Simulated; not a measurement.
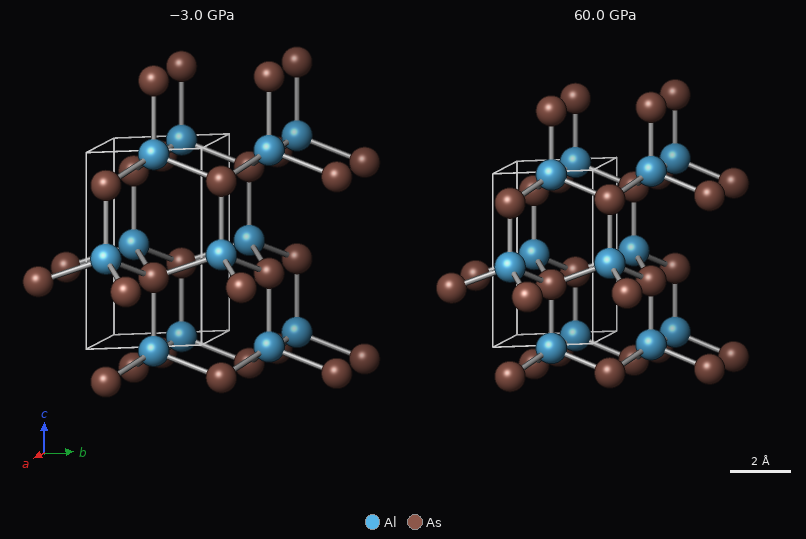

Solid AlAs (set up in P6_3mc), relaxed (cell and atoms) at several target pressures. The picture shows the first and the last member. Style: ball-and-stick. Shown: the cell of the calculation, repeated 2 × 2 × 1 with one cell outlined, slightly off an axis.

Computed with an electronic-structure code: DFT r2SCAN, scalar-relativistic, plane waves, PAW. Settings: plane-wave cutoff 500 eV; k-point mesh 9 × 9 × 4 at −3.0 to 8.0, 9 × 9 × 6 at 15.0 to 60.0 GPa; occupations gaussian; smearing width 0.02 eV; no spin polarisation; cell and atoms relaxed; force threshold 0.008 eV/Å.

| pressure (GPa) | volume (Å³/atom) | a (Å) | c (Å) | band gap (eV) |
| --- | --- | --- | --- | --- |
| −3.0 | 23.903 | 4.064 | 6.685 | 2.08 |
| 0.0 | 22.883 | 4.005 | 6.591 | 2.12 |
| 3.0 | 22.061 | 3.956 | 6.510 | 2.12 |
| 8.0 | ? | ? | ? | ? |
| 15.0 | 19.774 | 3.811 | 6.287 | 2.05 |
| 30.0 | 17.977 | 3.688 | 6.105 | 1.80 |
| 60.0 | 15.758 | 3.513 | 5.898 | 1.18 |

Question: Fill in the missing row.

Answer: Murnaghan's form V = V₀(1 + B′P/B₀)^(−1/B′), with V₀ = 22.883 Å³ from the row at zero pressure, fits the other rows with B₀ = 77.7 GPa and B′ = 3.55 (largest miss 0.050 Å³). At 8.0 GPa it gives 22.883 × (1 + 3.55 × 8.0/77.7)^(−1/3.55) = 20.961 Å³ per atom. The calculation gives 20.962 Å³/atom (a = 3.888 Å, c = 6.406 Å). The estimate is 0.001 Å³/atom too low. For the gap a parabola through the rows 0.0, 3.0, 15.0 gives 2.10 eV, and the calculation 2.09 eV (semilocal gaps, lower than measured ones as a rule). From the first member to the last: Al–As 2.503 → 2.171 Å.

The whole series:

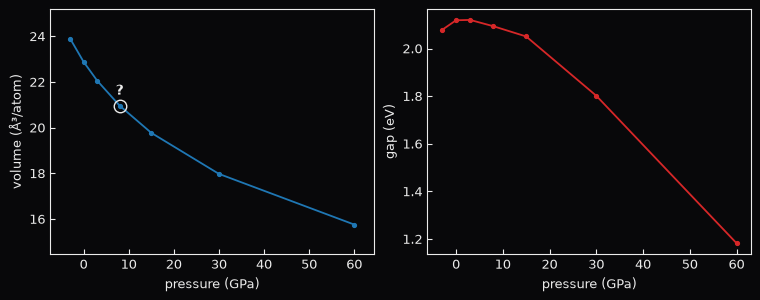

Cost: 7 of the runs behind this (inputs of 4 atoms) took 18 to 37 s of wall time each (median 29 s), on one thread of Intel Xeon 6975P-C (Granite Rapids). Of these: r2SCAN cell relaxation, 22 s. Launch command: `dft run input.yaml --threads 1 --pin off --max-ram 2560MiB --backend cpu --events-out ev --progress --plain --runs-dir out`. The hosts were shared with other jobs. The program was a development build.
